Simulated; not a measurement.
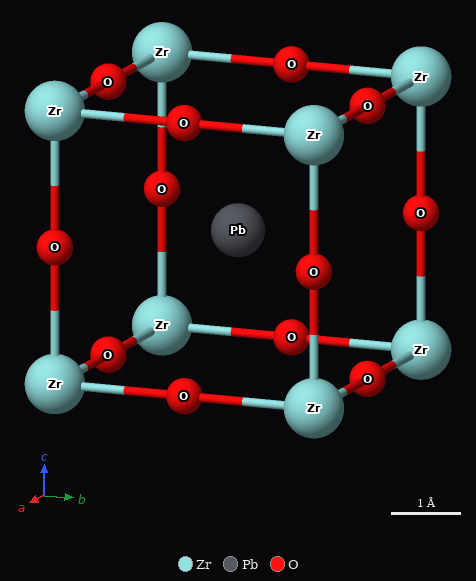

Lattice vibrations of a crystal of ZrPbO$_{3}$ relaxed at 8 GPa, space group Pm-3m (No. 221), at the zone centre. Style: ball-and-stick. Shown: the cell of the calculation, slightly off an axis. Only the shorter bonds are drawn.

The calculation used DFT PBEsol, scalar-relativistic, plane waves, PAW. (plane-wave cutoff 420 eV; k-point mesh 8 × 8 × 8; occupations fixed; target pressure 8 GPa; no spin polarisation)

Frequencies are those without the non-analytic (LO–TO) term.

List the optical modes.

Answer. The calculation's cell holds 5 atoms, so there are 12 optical modes, in 4 levels. The optical modes span 3T₁u + T₂u. Two levels are unstable (imaginary frequency).

| level | symmetry | frequency (cm⁻¹) | activity |
| --- | --- | --- | --- |
| 1 | T₁u | 143i | infrared-active |
| 2 | T₂u | 38i | silent |
| 3 | T₁u | 142 | infrared-active |
| 4 | T₁u | 613 | infrared-active |

The modes drawn as arrows (one member of each degenerate set):

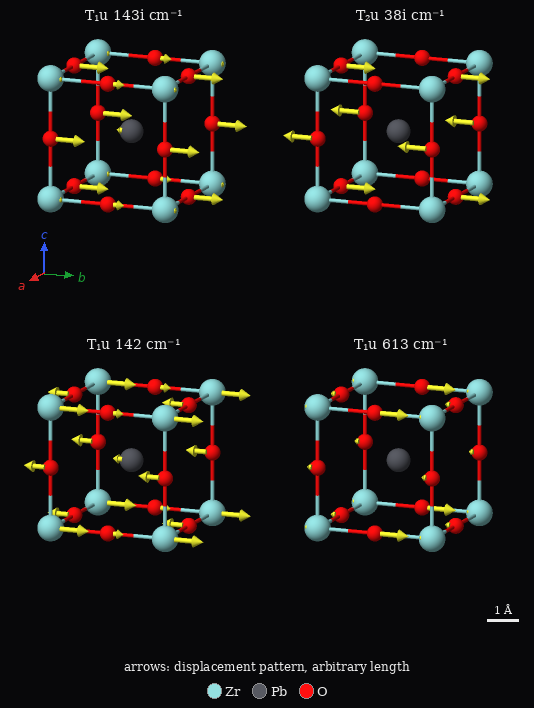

The PBEsol phonon run behind this took 8.7 min of wall time on one thread of AMD EPYC 7571, with a peak memory of 1.6 GiB. The command was `dft run input.yaml --threads 1 --pin off --max-ram 3072MiB --backend cpu --events-out ev --progress --plain --runs-dir out`. The host was shared, and the program was a development build.
